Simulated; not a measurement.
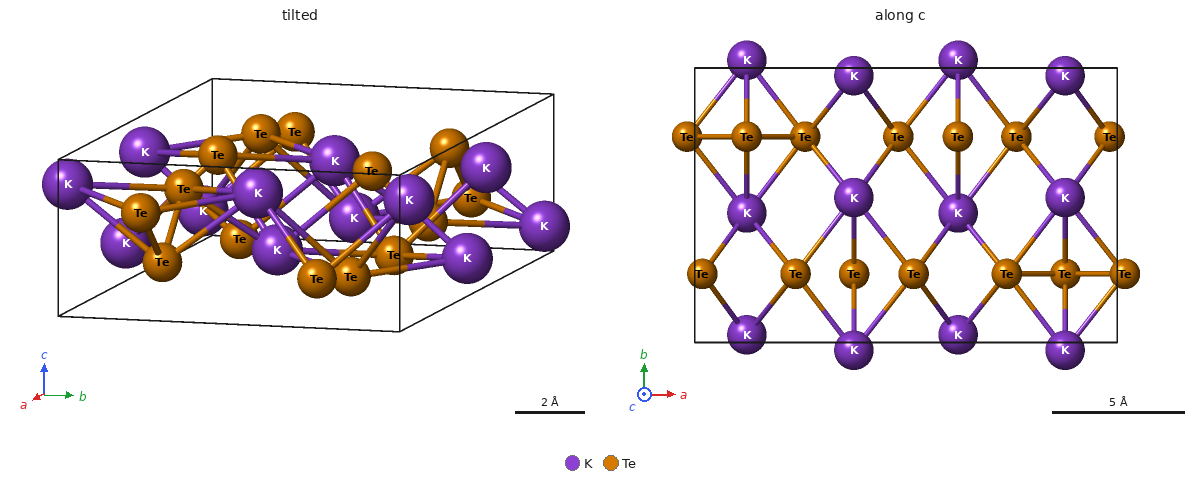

Drawn in the ball-and-stick manner and seen slightly off an axis and along the c axis. The edges of the conventional unit cell are marked.

K2Te3, space group Pnma (No. 62), a = 16.01 Å, b = 10.40 Å, c = 4.64 Å, α = 90.00°, β = 90.00°, γ = 90.00°.

Computed with DFT PBE, scalar-relativistic, plane waves, PAW. Settings: wavefunction cutoff 420 eV, 4×4×8 k-mesh, Gaussian smearing of 0.02 eV, no spin polarisation.

> Is the electronic structure metallic or gapped?

A semiconductor at this level, with a gap of 0.58 eV on the k-mesh (the true edges may lie between mesh points, so the gap can be somewhat smaller).

The model was built from a structure listed in the Materials Project. It is drawn as it came out of a relaxation with the program, DFT PBE, scalar-relativistic, plane waves, PAW.

Cost: the PBE cell relaxation behind this (20 atoms in its input) needed 13 min on 4 threads of Arm Neoverse V2, with a peak memory of 4.8 GiB. The host was shared, and the program was a development build.
